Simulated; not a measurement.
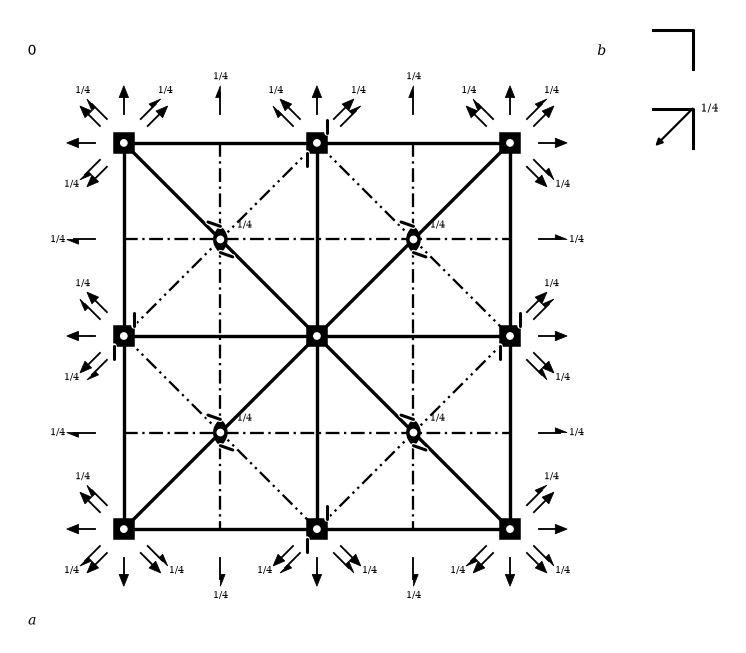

Symmetry elements of a space group, projected down c, computed from the operations of a computed or model structure of composition NdSi2Au2.

Symbols follow the International Tables: origin at the upper left, the third axis towards the viewer; heavy, dashed, dotted, dash-dotted and dash-dot-dot lines are mirror, in-plane glide, out-of-plane glide, diagonal (n; with arrows d) and double (e) glide planes seen edge on; arrows at the rim are 2 (full head) and 2₁ (half head) axes in the plane; the corner sign is a plane parallel to the page; fractions are heights. Handed screw axes carry their printed symbol instead of tails.

Give the Hermann–Mauguin symbol and number.

Answer. I4/mmm (No. 139); body-centred tetragonal, point group 4/mmm, 32 general positions a cell.

List the elements shown.

Answer. 4₂ axes along c at (0, 1/2), (1/2, 0); 4 axes along c at (0, 0), (1/2, 1/2); 2₁ axes along c at (1/4, 1/4), (1/4, 3/4), (3/4, 1/4), (3/4, 3/4); inversion centres at (0, 0), (0, 1/2), (1/4, 1/4; c height 1/4), (1/4, 3/4; c height 1/4), (1/2, 0), (1/2, 1/2), (3/4, 1/4; c height 1/4), (3/4, 3/4; c height 1/4); mirror planes holding c and [1 1 0] or [−1 1 0]; e glide planes holding c and [1 1 0] or [−1 1 0]; mirror planes normal to a, at x = 0, 1/2; n glide planes normal to a, at x = 1/4, 3/4; mirror planes normal to b, at y = 0, 1/2; n glide planes normal to b, at y = 1/4, 3/4; a mirror plane normal to c at height 0; an n glide plane normal to c at height 1/4; 2 axes along [1 1 0] at heights 0, 1/4; 2 axes along [−1 1 0] at heights 0, 1/4; 2 axes along a at height 0; 2 axes along b at height 0; 2₁ axes along [1 1 0] at heights 0, 1/4; 2₁ axes along [−1 1 0] at heights 0, 1/4; 2₁ axes along a at height 1/4; 2₁ axes along b at height 1/4. Heights repeat every half period; positions are (a, b) fractions, modulo 1.

The calculation behind this (10 atoms in its input) lasted 12 min of wall time on 2 threads of Arm Neoverse V2. Command: `dft run input.yaml --threads 2 --pin off --max-ram 4096MiB --backend cpu --events-out ev --progress --plain --runs-dir out`. The host was shared, and the program was a development build.
